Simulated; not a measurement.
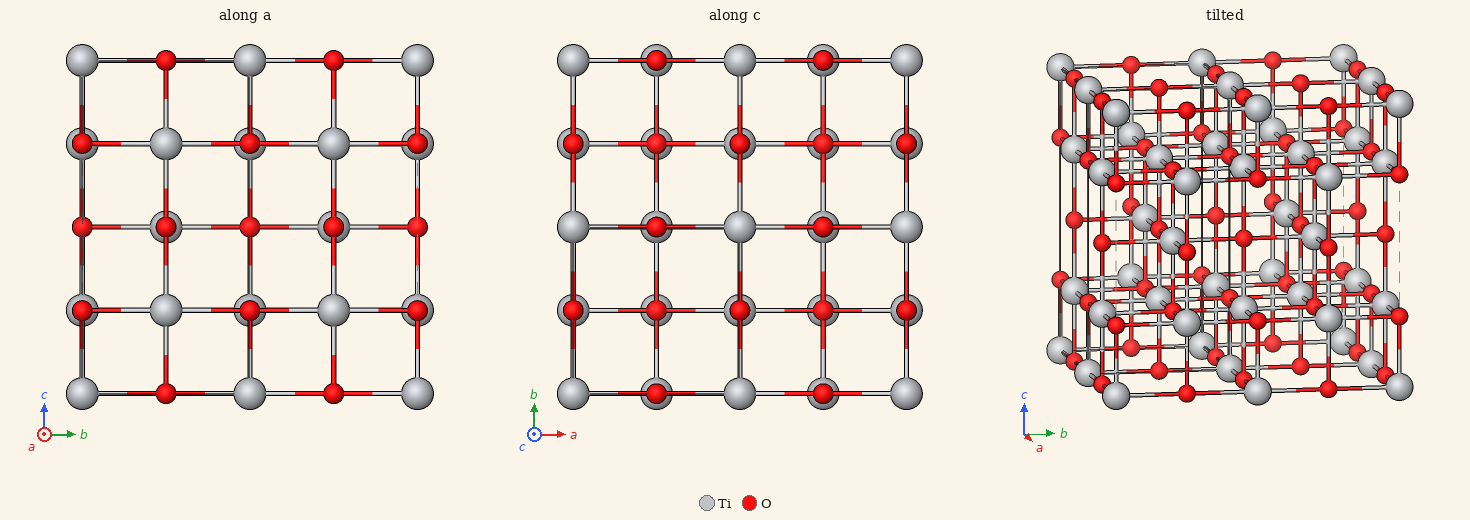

Drawn in the ball-and-stick manner and seen along the a axis, along the c axis and slightly off an axis. The solid frame is a single conventional unit cell within a 2×2×1 block.

The solid is Ti3O4. The lattice is body-centred tetragonal and the space group I4/mmm (No. 139). Cell content 6 Ti, 8 O; Z = 2. Each Ti atom is coordinated by six O in an octahedral arrangement. O takes two kinds of site: 4c with four Ti in a square planar arrangement; 4e with five Ti in a square pyramidal arrangement. Some metal-metal contacts may not be counted. The bonds build a three-dimensional framework.

It goes back to a structure listed in the Materials Project. It was relaxed at fixed volume with the program, DFT r2SCAN, scalar-relativistic, plane waves, PAW.

At this level of theory the run's own cell isn't at rest (stretched, at -18 GPa), so its distances can differ from those at equilibrium, the more so the softer the solid.

The r2SCAN fixed-volume relaxation behind this (7 atoms in its input) needed 96 s of wall time on 2 threads of Arm Neoverse V2, with a peak memory of 0.97 GiB. The host was shared, and the program was a development build.
